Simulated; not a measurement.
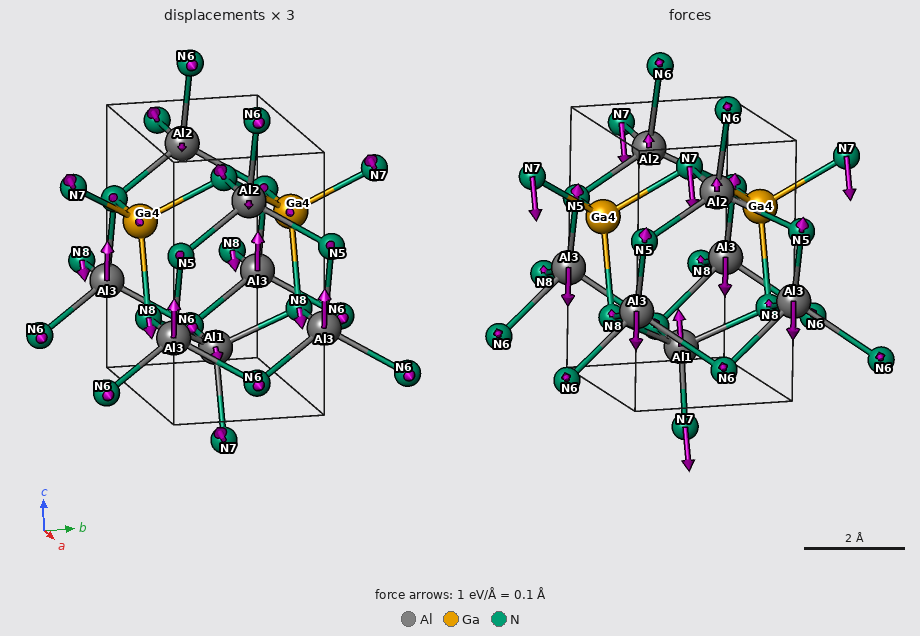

Left: solid Al3GaN4 (set up in Pm) in its unrelaxed database cell, with purple arrows for the displacements applied to it (without the part that the change of the cell carries along). Right: the displaced structure with the computed forces. Besides, the cell is strained by +7.3 % along [1 0 1], +4.4 % along b, −4.8 % along [1 0 −1] (volume +6.7 %). A ball-and-stick model of the cell of the calculation, seen slightly off an axis.

All numbers below come from an electronic-structure code, DFT PBE, scalar-relativistic, plane waves, PAW. (plane-wave cutoff 420 eV; k-point mesh 6 × 8 × 4; occupations gaussian; smearing width 0.02 eV; no spin polarisation)

Question: Describe the distortion and the response.

Answer: Atoms are displaced by up to 0.28 Å (root mean square over those that move 0.15 Å) relative to the cell: Al3 0.28 Å along +c, Ga4 0.06 Å along [−2 0 −1], N7 0.17 Å along [−3 0 1]. No relaxation follows. Near-neighbour distances before and after: Al–N 1.884 → 1.609 to 2.084 Å, Al–N 1.897 → 1.684 to 2.107 Å, Ga–N 1.935 → 2.039 Å, Ga–N 1.948 → 2.032 Å. The space group stays Pm (No. 6). Energy change: +363 meV per atom. The pressure goes from 5.0 to 1.0 GPa. The principal stresses (compression positive) are 22.2 GPa along [1 0 −2], −7.5 GPa along [3 0 1], −11.7 GPa along b. The largest force is 9.2 eV/Å, on N7, along [1 0 −2]. The forces mostly point back along the displacements (cosine −0.76). The gap on the k-mesh: 3.58 eV before, 1.77 eV after.

Time and hardware: of two timed runs behind this (PBE single point; inputs of 8 atoms), the shorter needed 11 s of wall time and the longer 14 s, on one thread of Intel Xeon Platinum 8488C (Sapphire Rapids). Launch command: `dft run input.yaml --threads 1 --pin off --max-ram 2560MiB --backend cpu --events-out ev --progress --plain --runs-dir out`. The hosts were shared, so the times are rough. The program was a development build.
